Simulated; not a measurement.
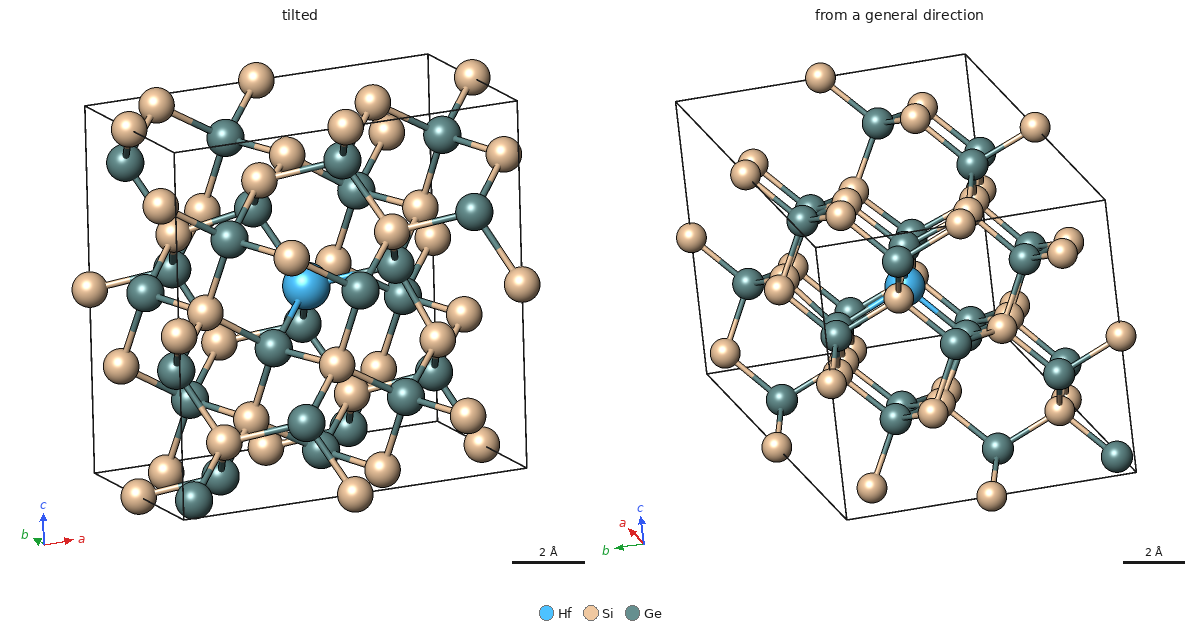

Shown here is a ball-and-stick view of the crystal, taken slightly off an axis and from a general direction. The supercell is drawn as a box. The host is SiGe, in a cell of 48 sites, and the cell carries a charge of +1.

> What imperfection does the supercell contain?

Hafnium on a silicon site (a substitutional impurity). It is bonded to four Ge in a tetrahedral arrangement at about 2.6 Å.

Level of theory and settings: unnamed code, DFT PBE, scalar-relativistic, plane waves, PAW, plane-wave cutoff 420 eV, k-points on a 2×2×2 grid, Gaussian smearing of 0.02 eV, collinear spins.

> Does the defective cell carry a moment?

No net moment in this solution.

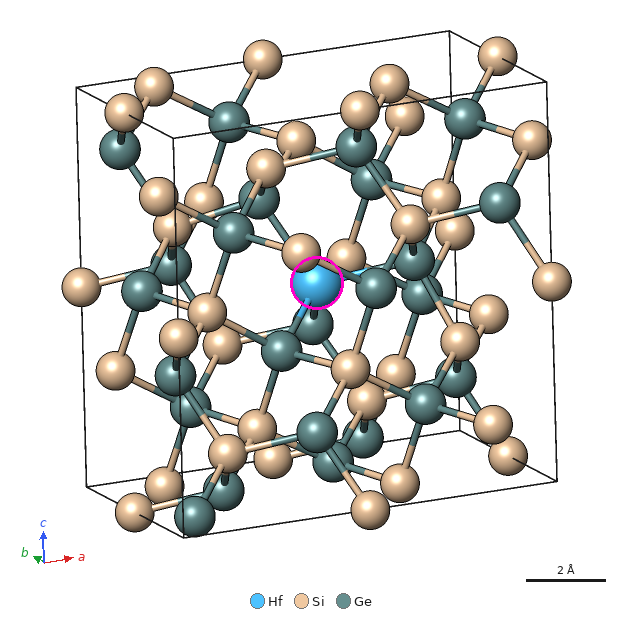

The same cell with a ring at the defect's site.

The atoms were relaxed in the host's cell with DFT PBE, scalar-relativistic, plane waves, PAW.

Cost: a run of the PBE relaxation behind this (48 atoms in its input) took 5.8 min (wall time) on 4 threads of Arm Neoverse V1, with a peak memory of 4.2 GiB. The machine was shared, and the program was a development build.
